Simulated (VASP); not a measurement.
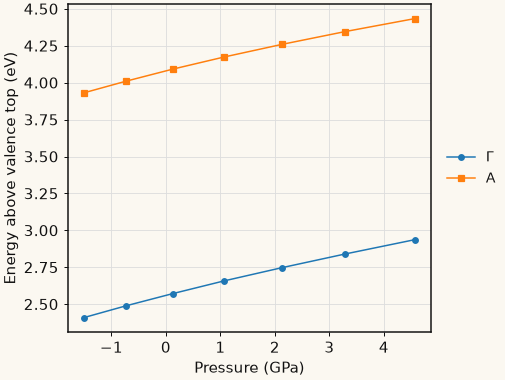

Lowest conduction level at each named k point, counted from the valence-band top at Γ.

System: wurtzite MgSe, space group P6_3mc, 4 atoms in the cell. The cell is scaled at fixed shape and fractional positions. At 26.30 Å³/atom, a = 4.221 Å, c = 6.817 Å (hexagonal axes). VASP; PBE, VASP PAW PBE potentials, release 64 (Se, Mg), no spin polarisation, no spin-orbit coupling, 7×7×4 k mesh, 520 eV cutoff, Fermi-Dirac smearing of 0.05 eV.

Question: How does each level move from −1.5 GPa to 4.6 GPa?

Answer: Γ rises by 0.53 eV and A rises by 0.50 eV.

Question: What are the pressure coefficients?

Answer: Straight lines through the points have slopes of +87 at Γ and +83 at A (meV per GPa).

Question: Which of these conduction levels is lowest, and does that change?

Answer: The lowest is the one at Γ, over the whole range, so among these points the gap stays direct.

The values:
| pressure | Γ (eV) | A (eV) | volume (Å³/atom) |
| --- | --- | --- | --- |
| −1.5 GPa | 2.41 | 3.93 | 27.88 |
| −0.7 GPa | 2.49 | 4.01 | 27.35 |
| 0.1 GPa | 2.57 | 4.09 | 26.83 |
| 1.1 GPa | 2.66 | 4.17 | 26.30 |
| 2.1 GPa | 2.75 | 4.26 | 25.78 |
| 3.3 GPa | 2.84 | 4.35 | 25.25 |
| 4.6 GPa | 2.94 | 4.43 | 24.72 |

Spin-orbit coupling is left out, which matters for Se. LDA, GGA and most meta-GGA functionals understate gaps. The usual form of MgSe is rocksalt.

Wall-clock times with 4 atoms in the input: PBE single point, 49 s; PBE equation of state (6 runs), 41 to 78 s each. They ran on one MPI rank of Intel Xeon Platinum 8375C (Ice Lake). Launch command: `mpirun -np 1 vasp_std > vasp.out`. This isn't a like-for-like benchmark. The hosts were shared with other jobs.
